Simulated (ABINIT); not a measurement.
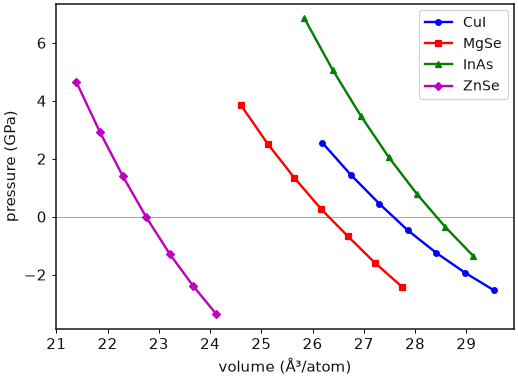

The picture above shows the pressure against volume, with one curve for each compound, for CuI, InAs, MgSe and ZnSe (all in space group F-43m (No. 216)).

Calculation (ABINIT 10.8.3): plane-wave DFT, no spin polarisation; energies at scaled volumes of the given cell, shape and fractions fixed, counted from the fit's minimum, third-order Birch-Murnaghan fit. Level: r2SCAN.

occupations Fermi–Dirac; smearing width 0.05 eV; potentials JTH PAW PBE v2.0.

Settings that differ: CuI: wave cutoff 844 eV, k mesh 8×8×8; MgSe: wave cutoff 626 eV, k mesh 8×8×8; InAs: wave cutoff 707 eV, k mesh 7×7×7; ZnSe: wave cutoff 707 eV, k mesh 8×8×8.

Order the curves by fitted equilibrium volume, smallest first.

Answer. ZnSe 22.757, MgSe 26.382, CuI 27.614, InAs 28.519 Å³/atom.

Order the curves by fitted bulk modulus, smallest first.

Answer. CuI 44.3, MgSe 49.7, InAs 57.2, ZnSe 66.5 GPa.

Limits of the calculation: pressures at fixed basis lie under the slope of the energies.

The computed values:

CuI:
| volume (Å³/atom) | pressure (GPa) |
| --- | --- |
| 26.19 | 2.56 |
| 26.75 | 1.45 |
| 27.30 | 0.45 |
| 27.86 | −0.47 |
| 28.42 | −1.25 |
| 28.97 | −1.93 |
| 29.53 | −2.53 |

MgSe:
| volume (Å³/atom) | pressure (GPa) |
| --- | --- |
| 24.60 | 3.86 |
| 25.12 | 2.52 |
| 25.65 | 1.34 |
| 26.17 | 0.26 |
| 26.69 | −0.68 |
| 27.22 | −1.59 |
| 27.74 | −2.41 |

InAs:
| volume (Å³/atom) | pressure (GPa) |
| --- | --- |
| 25.84 | 6.85 |
| 26.39 | 5.08 |
| 26.94 | 3.49 |
| 27.49 | 2.05 |
| 28.04 | 0.78 |
| 28.59 | −0.35 |
| 29.14 | −1.36 |

ZnSe:
| volume (Å³/atom) | pressure (GPa) |
| --- | --- |
| 21.39 | 4.65 |
| 21.85 | 2.94 |
| 22.30 | 1.39 |
| 22.76 | −0.02 |
| 23.21 | −1.28 |
| 23.67 | −2.38 |
| 24.12 | −3.36 |

Run times: 4 timed runs behind this (r2SCAN equation of state; inputs of 2 atoms) took 5.7 to 14 min of wall time each, on 1 to 4 threads or MPI ranks of various AMD EPYC and Arm Neoverse processors. Launch command of the longest: `abinit run.abi > log 2>&1`. The hosts were shared with other jobs, which can slow a run.
